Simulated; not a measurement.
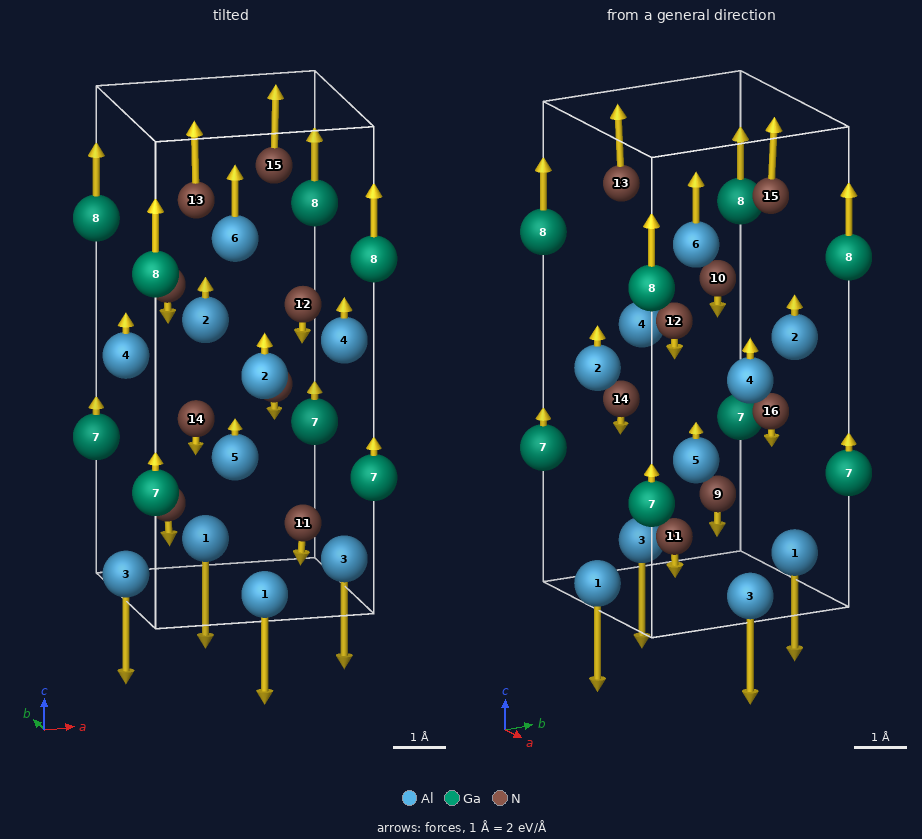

Spheres-only drawing of the structure, looking slightly off an axis and from a general direction. Lines trace the edges of the simulation cell. The arrows are the computed forces on the atoms.

System: Al$_{3}$GaN$_{4}$. Computed with DFT PBEsol, scalar-relativistic, plane waves, PAW. Settings: a cutoff energy of 420 eV, Brillouin-zone sampling on a 5×5×3 mesh, Gaussian smearing of 0.05 eV, no spin polarisation.

Is this an equilibrium geometry?

No. The atoms still feel forces of up to about 3.6 eV/Å, far above a usual threshold of 0.01 to 0.03 eV/Å.

Which atom feels the largest force?

Al1 and Al3, about 3.6 eV/Å.

Its origin is a structure listed in the Materials Project. The crystal was then opened or pressed together across a cut. It was run through an electronic-structure code as a DFT input.

Cost: the PBEsol single point behind this (16 atoms in its input) took 13 s of wall time on 2 threads of Intel Xeon Platinum 8259CL (Skylake/Cascade Lake), with a peak memory of 0.56 GiB. The host was shared, so the time is rough. The program was a development build.
